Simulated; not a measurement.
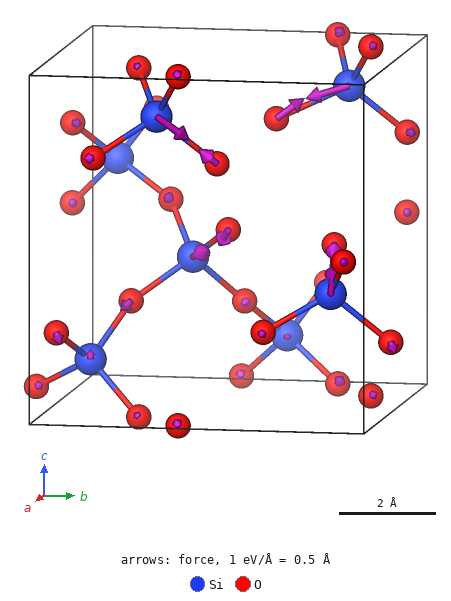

Starting geometry of a defect cell of composition Si₇O₁₆ (cell charge −1) with the computed forces as purple arrows. A ball-and-stick model of the cell of the calculation (origin shifted), seen slightly off an axis.

These are results of DFT PBE, scalar-relativistic, plane waves, PAW, not measurements.

Input file:
```yaml
crystal:
  lattice:
    - [-5.0262973975, 5.0262973975, 0.0]
    - [5.0262973975, 5.0262973975, 0.0]
    - [0.0, 0.0, -7.3717410235]
  atoms:
    - { symbol: Si, position: [0.9808204751, -0.0102492473, 0.0037505802] }
    - { symbol: Si, position: [1.0165638611, 0.4905289193, 0.5036700722] }
    - { symbol: Si, position: [0.5045377725, 0.5016141922, -0.0033124658] }
    - { symbol: Si, position: [0.7550574441, 0.2668424665, 0.2403342468] }
    - { symbol: Si, position: [0.2530664413, 0.2270700747, 0.763611499] }
    - { symbol: Si, position: [0.2626507429, 0.7618062038, 0.2628121292] }
    - { symbol: Si, position: [0.7343887767, 0.7420612981, 0.7309276386] }
    - { symbol: O, position: [0.5534910967, 0.239421627, 0.351492954], spin: 0.25 }
    - { symbol: O, position: [0.0708846214, 0.1582676941, 0.882004897] }
    - { symbol: O, position: [0.1163193641, 0.6681138816, 0.4042437567] }
    - { symbol: O, position: [0.5583639696, 0.6557133232, 0.8431511] }
    - { symbol: O, position: [0.6984863992, 0.4359036014, 0.0981814916] }
    - { symbol: O, position: [0.1767496847, 0.3859681694, 0.624220175] }
    - { symbol: O, position: [0.1461772933, 0.8940451238, 0.1230931042] }
    - { symbol: O, position: [0.6540008872, 0.9077495053, 0.5887467661], spin: 0.25 }
    - { symbol: O, position: [0.8181371206, 0.0768871011, 0.1339791804] }
    - { symbol: O, position: [0.3304820947, 0.0240797715, 0.6750295796], spin: 0.25 }
    - { symbol: O, position: [0.3664466366, 0.5967372796, 0.1468969644] }
    - { symbol: O, position: [0.84183012, 0.5728695094, 0.6232677021] }
    - { symbol: O, position: [0.9342811886, 0.3388903678, 0.3590657684] }
    - { symbol: O, position: [0.4064939309, 0.3209991781, 0.8998045354] }
    - { symbol: O, position: [0.4218063937, 0.8975882942, 0.3663994127], spin: 0.25 }
    - { symbol: O, position: [0.8864409957, 0.8354637294, 0.8696207441] }
  host:
    lattice:
      - [-2.5131486988, 2.5131486988, 3.6858705117]
      - [2.5131486988, -2.5131486988, 3.6858705117]
      - [2.5131486988, 2.5131486988, -3.6858705117]
    atoms:
      - { symbol: Si, position: [0.0, 0.0, 0.0] }
      - { symbol: Si, position: [0.75, 0.25, 0.5] }
      - { symbol: O, position: [0.375, 0.217478609, 0.342478609] }
      - { symbol: O, position: [0.967478609, 0.625, 0.842478609] }
      - { symbol: O, position: [0.782521391, 0.125, 0.157521391] }
      - { symbol: O, position: [0.875, 0.032521391, 0.657521391] }
total_charge: -1
basis:
  ecutwfc: 420
  xc_grid: 2
kpoints:
  mp_grid: { grid: [2, 2, 2], shift: [0.5, 0.5, 0.5] }
hamiltonian:
  xc: pbe
scf:
  occupations: { method: gaussian, width: 0.02 }
  lower_state_search: "off"
output:
  forces: true
  stress: false
  eigenvalues: true
  populations: true
  charged_corrections:
    defect_position: [0.5, 0.0, 0.5]
    epsilon: [[3.8795, 0.0, 0.0], [0.0, 3.8795, 0.0], [0.0, 0.0, 4.0911]]
  write_density: true
  write_potential: true
  elf: true
  volumetric_format: npy
magnetization:
  spin_polarized: true
relax:
  adjacent_minimum: "off"
  f_tol: 0.03
  max_steps: 40
```

Run as
```bash
dft run input.yaml --threads 8 --pin off --max-ram 16384MiB --backend cpu --events-out ev --progress --plain --runs-dir out
```

What follows when this structure is relaxed?

Answer. It isn't relaxed: the largest force vector, on Si4, is 2.11 eV/Å. The final displacements have little in common with the starting forces (cosine between the two patterns 0.09). The energy falls by 0.547 eV per cell of the calculation in 11 accepted moves (13 points after the start). Largest force component: 1.7 eV/Å at the start, 0.021 eV/Å at the end. The line search rejected the trial step at point 6 of the run, counted from 0. 1 step only repeated the SCF at the same geometry. O22 moves most: 0.78 Å roughly along [1 −3 −1]. Largest moves by element: O 0.78 Å, Si 0.27 Å. The lattice vectors keep their values. Near-neighbour distances that change, for instance: Si5–O17 1.677 → 1.627 Å, Si6–O22 1.672 → 1.628 Å, Si4–O8 1.662 → 1.627 Å, Si6–O18 1.628 → 1.651 Å. Bond angles that change, for instance: Si1–O23–Si7 158.8° → 142.2°, Si1–O14–Si6 163.7° → 147.9°, Si3–O18–Si6 158.4° → 142.6°.

Limits of the set-up: the periodic images lie only 7.1 Å apart, so the values are limited by the cell's size; the cell is charged, on a uniform background, and energies carry no finite-size correction.

Timing: the PBE relaxation behind this (23 atoms in its input) took 1.9 min of wall time on 8 threads of Arm Neoverse V1, with a peak memory of 1.4 GiB. The machine was shared, so the time is rough. The program was a development build.
